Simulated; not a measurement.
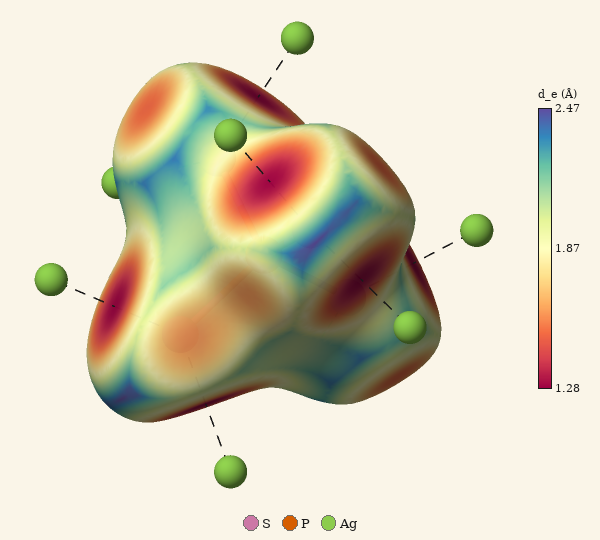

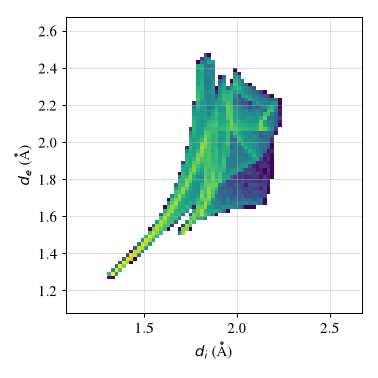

Hirshfeld surface computed for one PS$_{4}$ unit (covalently bonded non-metal atoms) in KAg$_{2}$PS$_{4}$ (I-42m), coloured by d_e. Dashed lines lead to the closest neighbours outside. The second picture is its fingerprint plot, coloured by area on a logarithmic scale (dark little, yellow much).

The surface is where the fragment's share of the procrystal density (the sum of the densities of spherically averaged neutral Hartree-Fock atoms) equals one half. d_i and d_e are the distances from the surface to the nearest nucleus inside and outside. From Rb on the atoms have core potentials, so only their outer electrons count.

Source of the atomic positions: a calculation's input that goes back to an entry of the Crystallography Open Database (an earlier step may have relaxed or displaced it).

```cif
data_structure
_symmetry_space_group_name_H-M 'I-42m'
_symmetry_Int_Tables_number 121
_cell_length_a 6.6471
_cell_length_b 6.6471
_cell_length_c 8.1693
_cell_angle_alpha 90.000
_cell_angle_beta 90.000
_cell_angle_gamma 90.000
_cell_volume 360.95
loop_
_atom_site_label
_atom_site_type_symbol
_atom_site_symmetry_multiplicity
_atom_site_Wyckoff_symbol
_atom_site_fract_x
_atom_site_fract_y
_atom_site_fract_z
_atom_site_occupancy
K1 K 2 b 0.00000 0.00000 0.50000 1
Ag1 Ag 4 d 0.50000 0.00000 0.75000 1
P1 P 2 a 0.00000 0.00000 0.00000 1
S1 S 8 i 0.18131 0.18131 0.13980 1
```

### What is the shortest distance from the fragment to an atom outside it?

S–Ag, 2.60 Å.

### How is the surface shared among contacts (nearest atom inside ··· nearest atom outside)?

S···Ag 61 %, S···K 30 %, S···S 6.2 %, P···S 1.9 %. The surface faces 14 neighbours with more than 2 % of its area each: 8 Ag + 6 K.

### Give the size and shape of the surface.

It encloses about 99 Å³, has an area of about 120 Å² and a globularity of 0.86 (1 for a sphere).

### Where does the fingerprint reach closest to the origin?

The smallest d_i + d_e is about 2.6 Å, which belongs to the shortest contact, S···Ag at 2.60 Å; d_e runs from 1.28 to 2.47 Å.

Timing: the PBEsol single point behind this (16 atoms in its input) took 7 s of wall time on 4 threads (processor not recorded). The command was `dft run input.yaml --threads 4 --pin off --max-ram 5120MiB --backend cpu --events-out ev --progress --plain --runs-dir out`. The program was a development build.
